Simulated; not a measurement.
A series of calculations on Y₈O₈F₇

## 1. Relaxation

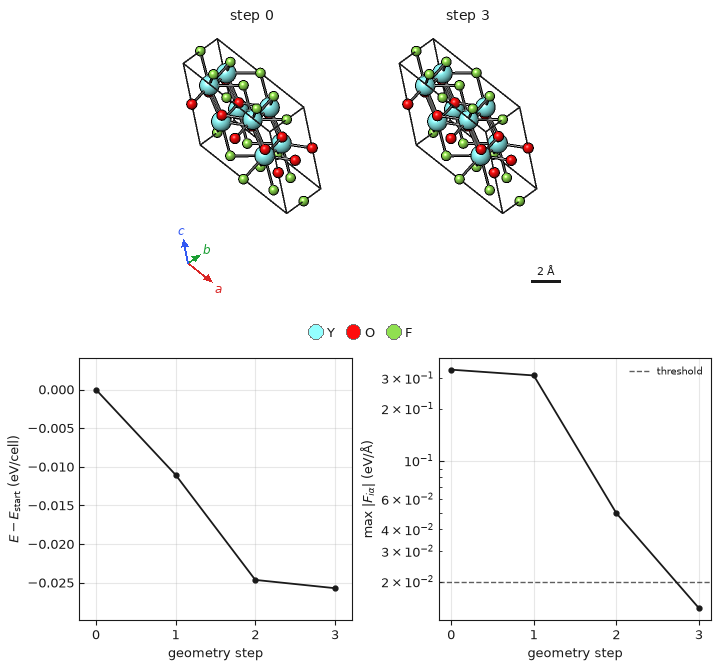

First and last geometry of a relaxation of a defect cell of composition Y8O8F7, with the history of the run. A ball-and-stick model of the cell of the calculation, seen slightly off an axis.

Theory: DFT PBE, scalar-relativistic, plane waves, PAW; settings changed.

Input file:
```yaml
crystal:
  lattice:
    - [0.0, 7.7195647407, 0.0]
    - [7.7195647407, 0.0, 0.0]
    - [-3.8597823704, -3.8597823704, -5.499724103]
  atoms:
    - { symbol: "Y", position: [0.6452213431, 0.8952213431, 0.2904426861] }
    - { symbol: "Y", position: [0.1452213431, 0.8952213431, 0.2904426861] }
    - { symbol: "Y", position: [0.6452213431, 0.3952213431, 0.2904426861] }
    - { symbol: "Y", position: [0.1452213431, 0.3952213431, 0.2904426861] }
    - { symbol: "Y", position: [0.1047786569, 0.8547786569, 0.7095573139] }
    - { symbol: "Y", position: [0.6047786569, 0.8547786569, 0.7095573139] }
    - { symbol: "Y", position: [0.1047786569, 0.3547786569, 0.7095573139] }
    - { symbol: "Y", position: [0.6047786569, 0.3547786569, 0.7095573139] }
    - { symbol: O, position: [0.75, 0.75, 0.5] }
    - { symbol: O, position: [0.25, 0.75, 0.5] }
    - { symbol: O, position: [0.75, 0.25, 0.5] }
    - { symbol: O, position: [0.25, 0.25, 0.5] }
    - { symbol: O, position: [0.0, 0.0, 0.5] }
    - { symbol: O, position: [0.5, 0.0, 0.5] }
    - { symbol: O, position: [0.0, 0.5, 0.5] }
    - { symbol: O, position: [0.5, 0.5, 0.5] }
    - { symbol: F, position: [0.25, 0.75, 0.0] }
    - { symbol: F, position: [0.75, 0.25, 0.0] }
    - { symbol: F, position: [0.25, 0.25, 0.0] }
    - { symbol: F, position: [-0.25, -0.25, 0.0] }
    - { symbol: F, position: [0.5, 0.0, 0.0] }
    - { symbol: F, position: [0.0, 0.5, 0.0] }
    - { symbol: F, position: [0.5, 0.5, 0.0] }
basis:
  ecutrho_ratio: 4
  xc_grid: 2
kpoints:
  mp_grid: { grid: [4, 4, 4] }
hamiltonian:
  xc: pbe
scf:
  occupations: { method: gaussian, width: 0.05 }
output:
  forces: true
  eigenvalues: true
  stress: true
relax:
  adjacent_minimum: "off"
  f_tol: 0.02
  max_steps: 50
accuracy: high
```

Launched with:
```bash
dft run input.yaml --threads 4 --pin off --max-ram 9216MiB --backend cpu --events-out ev --progress --plain --runs-dir out
```

### Did the run converge, and what did it change?

It converged. Over 3 geometry steps the energy falls by 25.7 meV per cell of the calculation. Largest force component: 0.34 eV/Å at the start, 0.014 eV/Å at the end. The largest moves, 0.049 Å, are those of O9 and O12. O9 goes along [1 1 2]. By element the largest moves are O 0.049 Å, Y 0.015 Å, F 0.012 Å. The lattice vectors keep their values. Among the contacts that change: Y1–O9 2.248 → 2.267 Å, Y1–Y7 3.572 → 3.557 Å, Y1–F17 2.505 → 2.519 Å, Y2–F22 2.505 → 2.493 Å. Bond angles that change, for instance: Y2–O12–Y4 118.3° → 120.7°.

Limits of the set-up: the cell has an odd number of electrons but was run without spin polarisation; the periodic images lie only 7.7 Å apart, so the values are limited by the cell's size.

## 2. Relaxation

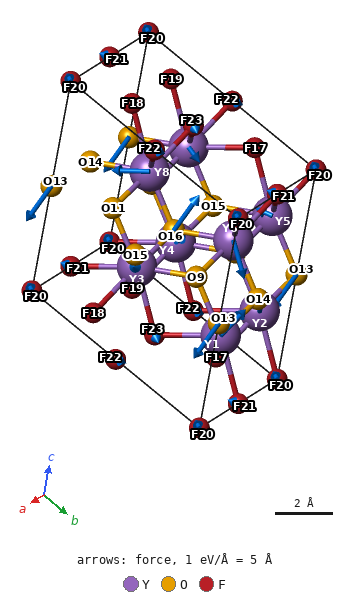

Starting geometry of a defect cell of composition Y8O8F7 with the computed forces as blue arrows. Style: ball-and-stick. Shown: the cell of the calculation, slightly off an axis.

Case: F vacancy, atoms relaxed.

All numbers below come from an electronic-structure code, DFT PBE, scalar-relativistic, plane waves, PAW. Set-up: plane-wave cutoff 420 eV; k-point mesh 4 × 4 × 4; occupations gaussian; smearing width 0.05 eV; no spin polarisation; atoms relaxed in a fixed cell; force threshold 0.02 eV/Å; at most 50 steps.

Is this structure relaxed? If not, where do the atoms go?

It isn't relaxed: the largest force vector, on O atoms, is 0.34 eV/Å. The final displacements follow the starting forces only in part (cosine between the two patterns 0.75). The largest moves, 0.049 Å, are those of O atoms. Largest moves by element: O 0.049 Å, Y 0.015 Å, F 0.012 Å. The lattice vectors keep their values. Some distances before and after: O–Y 2.248 → 2.267 Å, F–Y 2.505 → 2.519 Å, Y–Y 3.572 → 3.559 Å, F–Y 2.505 → 2.493 Å. Bond angles that change, for instance: Y–O–Y 118.3° → 120.7°. Over 3 geometry steps the energy falls by 25.7 meV per cell of the calculation. The largest force component goes from 0.34 to 0.015 eV/Å. The run took 72 s on 4 threads of Arm Neoverse V2, on a shared host, peak memory 1.2 GiB.

Limits of the set-up: the cell has an odd number of electrons but was run without spin polarisation; the periodic images lie only 7.7 Å apart, so the values are limited by the cell's size.

## 3. Path

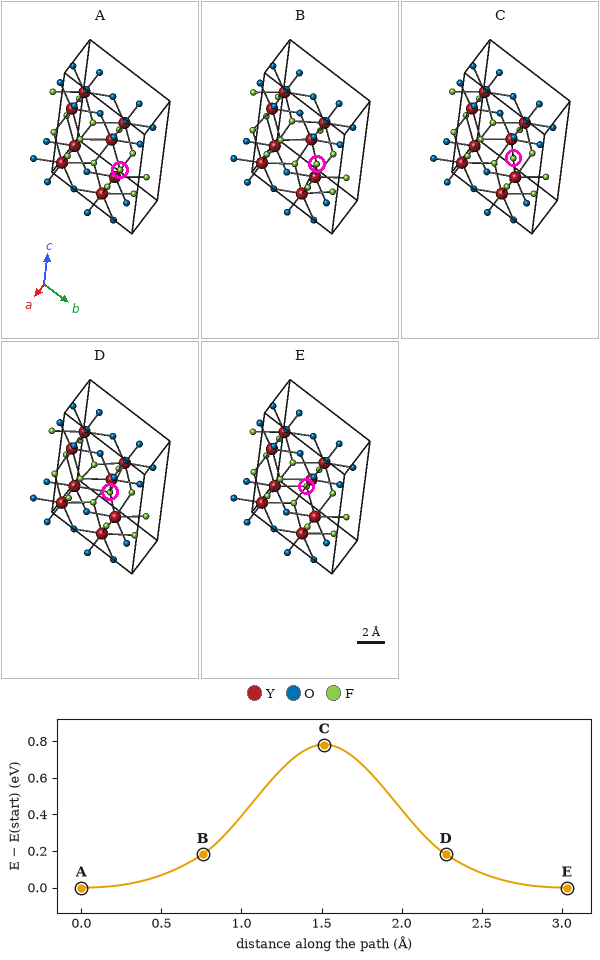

A search for the minimum-energy path of a defect cell of composition Y8O8F7 with an F vacancy (23 atoms in the cell) by the nudged elastic band. Images are numbered from 0 (start) to 4 (end). Frames A to E are images 0, 1, 2, 3, 4. A ball-and-stick model of the simulation cell (origin moved), seen slightly off an axis. The moving atom is ringed, with any periodic copies. Bonds to atoms that aren't drawn are left out.

Method: DFT PBE, scalar-relativistic, plane waves, PAW. Settings: plane-wave cutoff 420 eV; k-point mesh 4 × 4 × 4; Gaussian smearing 0.05 eV; 3 movable images; climbing image; force threshold 0.05 eV/Å; iteration limit 60.

Q: Read off the barrier and say what moves.

A: It is a vacancy jump: a nearby atom moves into the empty site and leaves its own site empty. An F atom travels furthest, 2.71 Å from end to end, along [−1 −1 0], on a straight line. At the highest image its nearest neighbour (Y) is 2.16 Å away, against 2.50 Å at the start, and the surrounding atoms stand up to 0.06 Å off the mean of their end positions. The two ends have the same energy, and the highest point, image 2, lies 0.78 eV above the start. The band is converged.

Limits of the set-up: the cell has an odd number of electrons but was run without spin polarisation; the periodic images lie only 7.7 Å apart, so the values are limited by the cell's size.

Cost: 24 min on 4 threads of Arm Neoverse V2, with other jobs on the host, peak memory 4 GiB.
